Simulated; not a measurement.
## WSi2: geometry relaxation (part 2 of 2)

Continued. System: WSi2 (6 atoms in the cell). Method: DFT r2SCAN, scalar-relativistic, plane waves, PAW, no spin polarisation; cutoff 500 eV, 12×12×6 k-mesh, Gaussian smearing of 0.1 eV. The structure derives from an entry of the Crystallography Open Database. It belongs to a series of runs on one base structure; here: biaxial strain in the a-b plane, c and atoms relaxed: -3.0 %.

```
basis re-selected at this cell: Δ(F+E_penalty+E_count) = +1.060e-4 eV, ΔP = -0.000 GPa vs the last step (what re-selecting the basis moved, of the pressure what is left beyond the Pulay correction that the steps carried, after the strain that the cell walked since its last selection, with what the two solves' SCF thresholds leave and, on support functions, any second-order correction that the steps lacked; it is no measure of the basis error at this ecutwfc). This SCF's stress stands 1.49e-2 GPa from its target on what of the cell is left free (relax.cell.stress_tol is 1.50e-2 GPa) and its largest allowed force component is 4.34e-3 eV/Å (relax.f_tol is 8.00e-3 eV/Å): within both
SCF converged after 5 iterations
Free energy (F): -23352.477244 eV
Harris-Foulkes:  -23352.477244 eV  (|F-HF|=1.46e-11)
Internal energy: -23352.474128 eV  (E = F + TS)
E sigma→0 (E₀):  -23352.475686 eV
Entropy (-TS):   -0.003116 eV (-0.519 meV/atom)
Fermi energy:    17.939705 eV
--- Per-component energies (eV) ---
  E_band       = -149.880332
  E_kinetic    = 1095.460064
  E_local      = -1833.501818  (includes V_loc(G=0)·N_el)
  E_nonlocal   = 100.056875
  E_hartree    = 735.161587
  E_xc         = -717.363912
  E_vxc        = -739.735354  (∫ρ·V_xc dr)
  E_paw        = -19265.950642  (= ΣΔE_a)
  E_vpaw       = -278.876344  (= ΣTr[D̂ρ^β])
  E_aug_tail   = -0.000090  (compensation charges beyond the density's cutoff)
  E_vtau       = 36.393105  (kinetic-family band-sum trace: ∫τ·v_τ [+ j·A + Jᵃ·Aᵃ] dr)
  E_ewald      = -3464.854561
  E_core_change = -1.481630  (= ΣΔE_core)
  E_smearing   = -0.003116  (= −TS)
  E_closure    = -0.000000  (closes the sum)
  Σ components = -23352.477244   (vs F -23352.477244, Δ=0.00e0)
--- Forces (eV/Å), atoms counted from 1 ---
  atom   1  Si     0.00000000    -0.00000000    -0.00434170
  atom   2  Si     0.00000000     0.00000000     0.00434170
  atom   3  Si     0.00000000    -0.00000000    -0.00434170
  atom   4  Si     0.00000000     0.00000000     0.00434170
  atom   5  W     -0.00000000     0.00000000     0.00000000
  atom   6  W      0.00000000    -0.00000000    -0.00000000
  max |Σ_I F_I| component: 8.67e-18 eV/Å
--- Stress (GPa, compression-positive) ---
       18.014486       0.000000       0.000000
        0.000000      18.014486       0.000000
        0.000000       0.000000      -0.014878
  P = ⅓ Tr σ = 12.0047 GPa (120.047 kbar)
--- Band table (eV; the first three rows and the last of 112) ---
  k-point 0: bands = ["-57.7691", "-57.7689", "-21.5566", "-21.5338", "-21.4034", "-21.4034", "-21.4020", "-21.4020", "2.4232", "4.7295", "5.7861", "10.0719", "13.4078", "13.5175", "14.0518", "14.7990", "14.7990", "14.9637", "17.1423", "17.1423", "17.1840", "17.1840", "18.7183", "18.8869", "20.6768", "21.4372", "21.5403", "21.5403"]
  k-point 1: bands = ["-57.7691", "-57.7689", "-21.5551", "-21.5354", "-21.4033", "-21.4033", "-21.4021", "-21.4021", "2.5066", "4.3081", "6.2903", "9.7405", "13.5484", "13.6996", "14.0099", "14.8684", "14.8684", "14.9820", "16.4711", "16.4711", "17.9428", "17.9428", "18.7292", "18.8751", "20.8336", "20.8434", "21.2197", "21.2197"]
  k-point 2: bands = ["-57.7690", "-57.7689", "-21.5509", "-21.5395", "-21.4030", "-21.4030", "-21.4023", "-21.4023", "2.7536", "3.6889", "7.1537", "8.9842", "13.6358", "13.9009", "14.2888", "14.9738", "15.0754", "15.0754", "15.8847", "15.8847", "18.7592", "18.7856", "18.7856", "18.8434", "20.1799", "20.4775", "20.5056", "20.5056"]
  k-point 111: bands = ["-57.7422", "-57.7422", "-21.6815", "-21.6815", "-21.6815", "-21.6815", "-21.4673", "-21.4673", "7.7160", "7.7160", "10.4113", "10.4113", "10.4113", "10.4113", "10.8262", "10.8262", "14.3854", "14.3854", "14.9506", "14.9506", "14.9506", "14.9506", "17.9569", "17.9569", "21.5680", "21.5680", "21.9123", "21.9123"]
--- Relaxed structure (4 steps of the walk, 4 accepted, 1 SCFs on fresh bases) ---
  F+E_penalty+E_count = -23352.47724377 eV   max|allowed force component| = 4.342e-3 eV/Å   (the final SCF, on the basis selected at the relaxed cell)
  cell:  # Å, volume = 76.6291 Å³
    - [3.1149543094, 1.2699094008278558e-127, 0.0]
    - [1.2699094008278558e-127, 3.1149543094, 0.0]
    - [0.0, 0.0, 7.897512057600017]
  atoms:
    - { symbol: Si, position: [-1.255388517878039e-36, 3.018970383674643e-37, 0.3339543280099335] }
    - { symbol: Si, position: [0.5, 0.5, 0.16604567199006662] }
    - { symbol: Si, position: [0.5, 0.5, 0.8339543280099333] }
    - { symbol: Si, position: [-7.723532564900962e-37, -3.018970383674643e-37, 0.6660456719900667] }
    - { symbol: W, position: [2.1409531637559343e-36, -5.434146690614357e-37, -1.1371812706563162e-20] }
    - { symbol: W, position: [0.5, 0.5, 0.5] }
```

**Trajectory as extended XYZ (Å, eV, eV/Å), 5 frames, from step=1 to step=5**
```
6
Lattice="3.1150 0.0000 0.0000 0.0000 3.1150 0.0000 0.0000 0.0000 7.9451" Properties=species:S:1:pos:R:3:forces:R:3 step=1 energy=-23352.47197 pressure_GPa=10.36
Si    0.0000    0.0000    2.6567    0.0000   0.0000  -0.0512
Si    1.5575    1.5575    1.3158    0.0000   0.0000   0.0512
Si    1.5575    1.5575    6.6293    0.0000   0.0000  -0.0512
Si    0.0000    0.0000    5.2884    0.0000   0.0000   0.0512
W     0.0000    0.0000    0.0000    0.0000   0.0000   0.0000
W     1.5575    1.5575    3.9726    0.0000   0.0000   0.0000
6
Lattice="3.1150 0.0000 0.0000 0.0000 3.1150 0.0000 0.0000 0.0000 7.8805" Properties=species:S:1:pos:R:3:forces:R:3 step=2 energy=-23352.47663 pressure_GPa=12.68
Si    0.0000    0.0000    2.6329    0.0000   0.0000  -0.0374
Si    1.5575    1.5575    1.3074    0.0000   0.0000   0.0374
Si    1.5575    1.5575    6.5731    0.0000   0.0000  -0.0374
Si    0.0000    0.0000    5.2477    0.0000   0.0000   0.0374
W     0.0000    0.0000    0.0000    0.0000   0.0000   0.0000
W     1.5575    1.5575    3.9403    0.0000   0.0000   0.0000
6
Lattice="3.1150 0.0000 0.0000 0.0000 3.1150 0.0000 0.0000 0.0000 7.8975" Properties=species:S:1:pos:R:3:forces:R:3 step=3 energy=-23352.47733 pressure_GPa=12.02
Si    0.0000    0.0000    2.6379    0.0000   0.0000  -0.0148
Si    1.5575    1.5575    1.3109    0.0000   0.0000   0.0148
Si    1.5575    1.5575    6.5867    0.0000   0.0000  -0.0148
Si    0.0000    0.0000    5.2596    0.0000   0.0000   0.0148
W     0.0000    0.0000    0.0000    0.0000   0.0000   0.0000
W     1.5575    1.5575    3.9488    0.0000   0.0000   0.0000
6
Lattice="3.1150 0.0000 0.0000 0.0000 3.1150 0.0000 0.0000 0.0000 7.8975" Properties=species:S:1:pos:R:3:forces:R:3 step=4 energy=-23352.47735 pressure_GPa=12.00
Si    0.0000    0.0000    2.6374    0.0000   0.0000  -0.0043
Si    1.5575    1.5575    1.3113    0.0000   0.0000   0.0043
Si    1.5575    1.5575    6.5862    0.0000   0.0000  -0.0043
Si    0.0000    0.0000    5.2601    0.0000   0.0000   0.0043
W     0.0000    0.0000    0.0000    0.0000   0.0000   0.0000
W     1.5575    1.5575    3.9488    0.0000   0.0000   0.0000
6
Lattice="3.1150 0.0000 0.0000 0.0000 3.1150 0.0000 0.0000 0.0000 7.8975" Properties=species:S:1:pos:R:3:forces:R:3 step=5 energy=-23352.47724 pressure_GPa=12.00
Si    0.0000    0.0000    2.6374    0.0000   0.0000  -0.0043
Si    1.5575    1.5575    1.3113    0.0000   0.0000   0.0043
Si    1.5575    1.5575    6.5862    0.0000   0.0000  -0.0043
Si    0.0000    0.0000    5.2601    0.0000   0.0000   0.0043
W     0.0000    0.0000    0.0000    0.0000   0.0000   0.0000
W     1.5575    1.5575    3.9488    0.0000   0.0000   0.0000
```

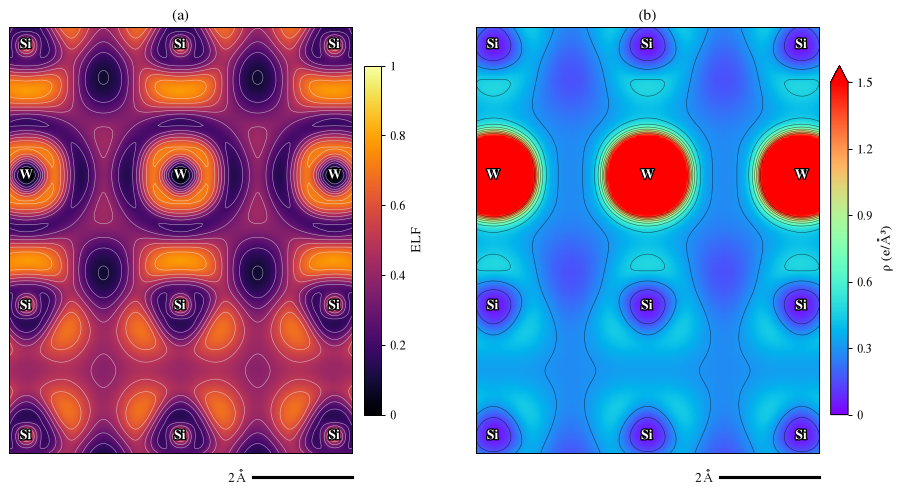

Figure 1. (a) electron localisation function; (b) valence charge density (pseudo) on the (010) plane of the conventional cell. The section cuts through Si and W sites. Si–Si (2.62 Å): the density is about 0.33 e/Å³ at the midpoint, a local maximum along the line; the ELF is about 0.40 at the midpoint. Si–W (2.64 Å): ρ at the midpoint is about 0.41 e/Å³; the ELF is about 0.40 at the midpoint. Away from the nuclei the density in this plane falls to 0.16 e/Å³ at its lowest. The strong features right at W lie inside the PAW spheres (semicore, d or f shells) and say nothing about bonding. The plotted fields are those of the smooth pseudo-waves, so they aren't physical inside the PAW spheres.

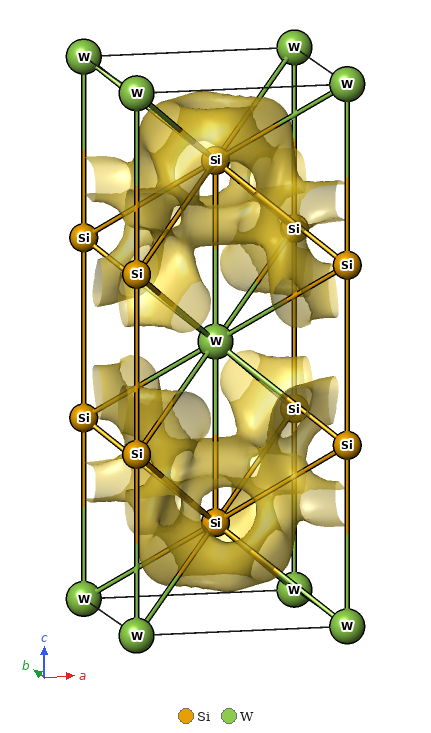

Figure 2. Isosurface of the electron localisation function at 0.6 (yellow), seen slightly off an axis. Core shells and regions of very low density are left out. Sticks mark near contacts. The outline is the cell set on symmetry axes. Values along some short contacts: Si–W (2.56 Å): the ELF is about 0.45 at the midpoint. Si–Si (2.57 Å): the ELF peaks at about 0.65 between the atoms.

This output came from the following input.

**Input**
```yaml
crystal:
  lattice:
    - [3.1149543094, 0.0, 0.0]
    - [0.0, 3.1149543094, 0.0]
    - [0.0, 0.0, 7.9450992882]
  atoms:
    - { symbol: Si, position: [0.0, 0.0, 0.3343881799] }
    - { symbol: Si, position: [0.5, 0.5, 0.1656118201] }
    - { symbol: Si, position: [0.5, 0.5, 0.8343881799] }
    - { symbol: Si, position: [0.0, 0.0, 0.6656118201] }
    - { symbol: W, position: [0.0, 0.0, 0.0] }
    - { symbol: W, position: [0.5, 0.5, 0.5] }
basis:
  ecutwfc: 500
kpoints:
  mp_grid: { grid: [12, 12, 6] }
hamiltonian:
  xc: r2scan
scf:
  occupations: { method: gaussian, width: 0.1 }
output:
  forces: true
  stress: true
  eigenvalues: true
  write_density: true
  write_potential: true
  elf: true
  volumetric_format: npy
relax:
  adjacent_minimum: "off"
  f_tol: 0.008
  max_steps: 40
  cell: { stress_tol: 0.015, fix: [a, b, gamma] }
```

Launched with:
```bash
dft run input.yaml --threads 1 --pin off --max-ram 2560MiB --backend cpu --events-out ev --progress --plain --runs-dir out
```

**Key numbers**

| quantity | value |
| --- | --- |
| outcome | converged |
| space group (tolerance 0.01 Å) | I4/mmm (139) |
| electrons treated | 44 |
| free energy | −23352.4772 eV |
| Fermi energy | 17.940 eV |
| gap on the k-point mesh | none (metallic) |
| pressure | 12.00 GPa |
| final volume | 76.63 Å³ |
| largest force (length of the vector) at the end | 0.004 eV/Å |
| final cell | a = 3.115 Å, b = 3.115 Å, c = 7.898 Å, α = 90.00°, β = 90.00°, γ = 90.00° |
| hardware | 1 thread of Intel Xeon (Granite Rapids), 32 GiB of memory available, shared host |
| wall time | 63 s |
| peak memory | 0.7 GiB |

**Notes**

Spin–orbit coupling is left out, which matters for W.
